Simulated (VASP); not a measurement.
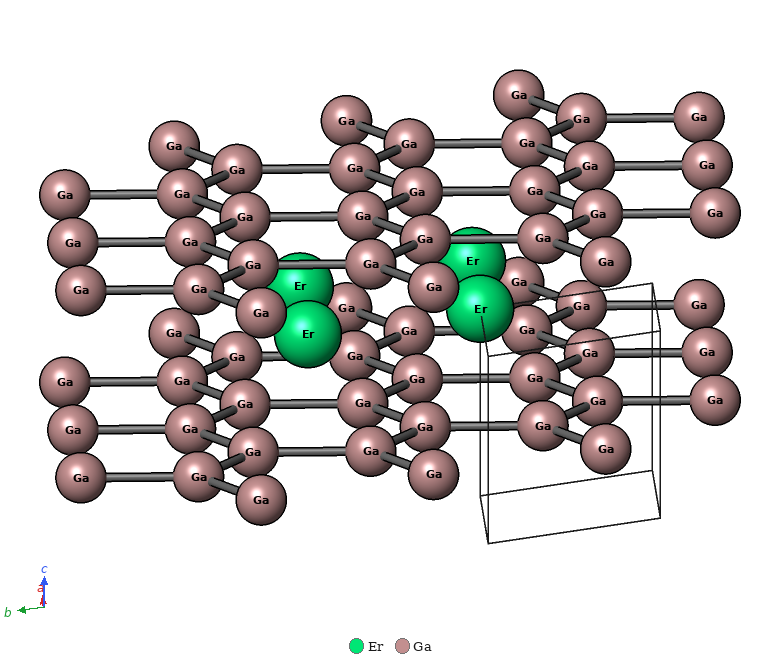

System ErGa2 (space group P6/mmm, No. 191); source of the atomic positions: an entry of the Crystallography Open Database, as set up for an electronic-structure calculation.

Bonds are taken as Ga–Ga below 2.7 Å; Er is left out of the net, as the electropositive filling of the structure. Atoms with one bond or none are removed and atoms with two bonds are replaced by edges, until no such atom is left.

> What kind of net remains, and which atoms are its nodes?

A uninodal 3-connected, two-periodic (layers) net: Ga is a 3-connected node.

> Name the underlying net.

It is the hcb net, known from graphene.

> How do the layers lie?

The layers lie parallel to (001).

> Give the first six terms of the coordination sequence (nodes one, two, three … edges away).

Ga: 3, 6, 9, 12, 15, 18.

> How many nodes does the smallest cycle have?

Six.

The simplified net, drawn on the atoms' positions. Nodes are coloured by element. One layer is drawn. Edges to nodes outside the piece are drawn as stubs.

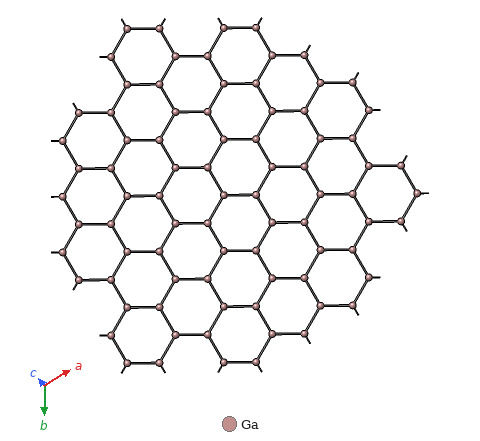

Run time: the PBE single point behind this (3 atoms in its input) took 7 min of wall time on one MPI rank of Intel Xeon Platinum 8488C (Sapphire Rapids). Launch command: `mpirun -np 1 vasp_std > vasp.out`. The host was shared, so the time is rough.
